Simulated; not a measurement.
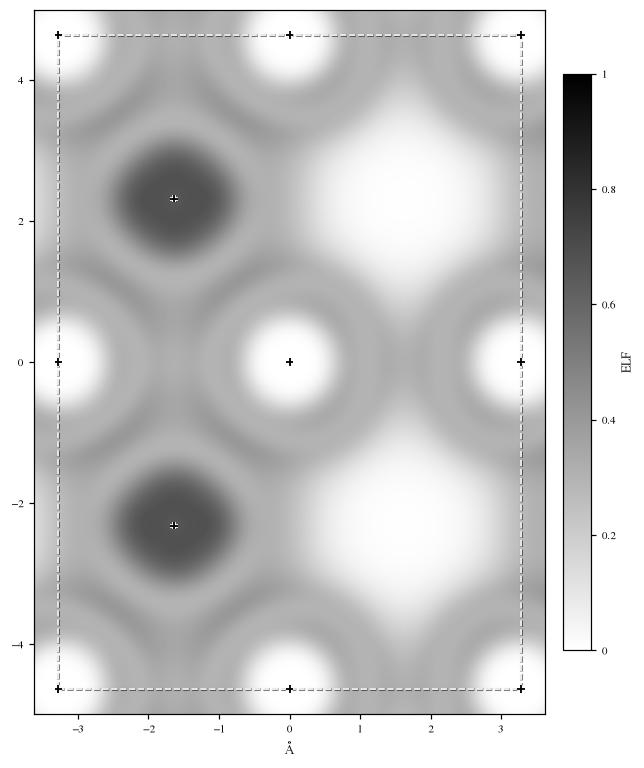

The ELF on a plane through atoms (crosses mark nuclei in the plane).

These are results of DFT PBE, scalar-relativistic, plane waves, PAW, not measurements.

Candidates:
A. W, a = 3.18 Å, b = 3.18 Å, c = 3.18 Å, α = 90.00°, β = 90.00°, γ = 90.00°. Space group Im-3m.
B. Sn2Pt, a = 6.55 Å, b = 6.55 Å, c = 6.55 Å, α = 90.00°, β = 90.00°, γ = 90.00°. Space group Fm-3m.
C. GaP, a = 3.88 Å, b = 3.88 Å, c = 6.39 Å, α = 90.00°, β = 90.00°, γ = 120.00°. Space group P6₃mc; a cell that goes back to a database of computed crystals (as listed there, or changed since), not necessarily the ambient phase.

### Which candidate gave the map?

Candidate B: Sn2Pt on the (101) plane of the conventional cell, which holds Sn and Pt. Sn–Pt (2.84 Å): the ELF is about 0.40 at the midpoint.

Time and hardware: 3 timed runs behind this needed 24 to 31 s of wall time each, on one thread of various Arm Neoverse and Intel Xeon processors. The hosts were shared, and the program was a development build.
